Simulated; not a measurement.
System: CaF₂, space group Fm-3m (No. 225).

Input file:
```
crystal:
  lattice:
    - [0.0, 2.731, 2.731]
    - [2.731, 0.0, 2.731]
    - [2.731, 2.731, 0.0]
  atoms:
    - { symbol: Ca, position: [0.0, 0.0, 0.0] }
    - { symbol: F, position: [0.75, 0.75, 0.75] }
    - { symbol: F, position: [0.25, 0.25, 0.25] }
hamiltonian:
  xc: pbesol
  pseudopotentials: { kind: paw }
kpoints:
  mp_grid: { grid: [6, 6, 6] }
scf:
  occupations: { method: fixed }
phonons:
  method: dfpt
  dielectric: true
  rigid_motions: translations
```

Run as:
```bash
dft run input.yaml --threads 2 --pin off --max-ram 5632MiB --backend cpu --events-out ev --progress --plain --runs-dir out
```

Calculation: Born effective charges by linear response at the zone centre, in units of the proton charge, Cartesian axes of the given cell; plane-wave DFT, no spin polarisation. Level: PBEsol.

k mesh 6×6×6; occupations fixed; potentials built-in PAW; wave cutoff 420 eV; density cutoff 1680 eV; program settings xc grid level 2, xc grid task dfpt_response.

Predict the mean Born effective charge of each atom. The cases: Ca; F 1; F 2.

The largest in size is that of Ca, 2.37 e, and the charges add up to 0.00 e. The charges are isotropic.

```json
{"atom": "Ca", "mean Born effective charge (e)": "2.371"}
{"atom": "F 1", "mean Born effective charge (e)": "-1.185"}
{"atom": "F 2", "mean Born effective charge (e)": "-1.185"}
```

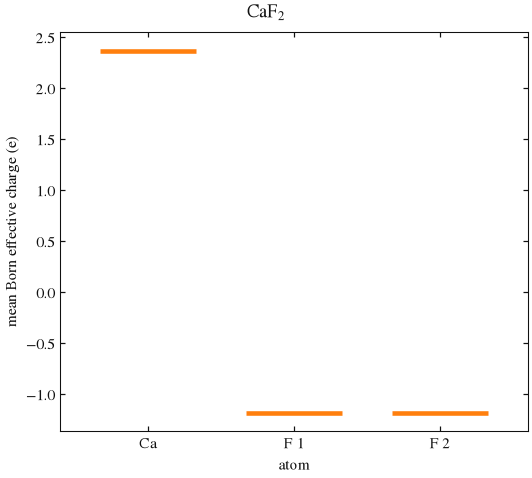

Time and hardware: the PBEsol phonon run behind this took 8.5 s (wall time) on 2 threads of Arm Neoverse V1, with a peak memory of 0.42 GiB. The host was shared with other jobs. The program was a development build.
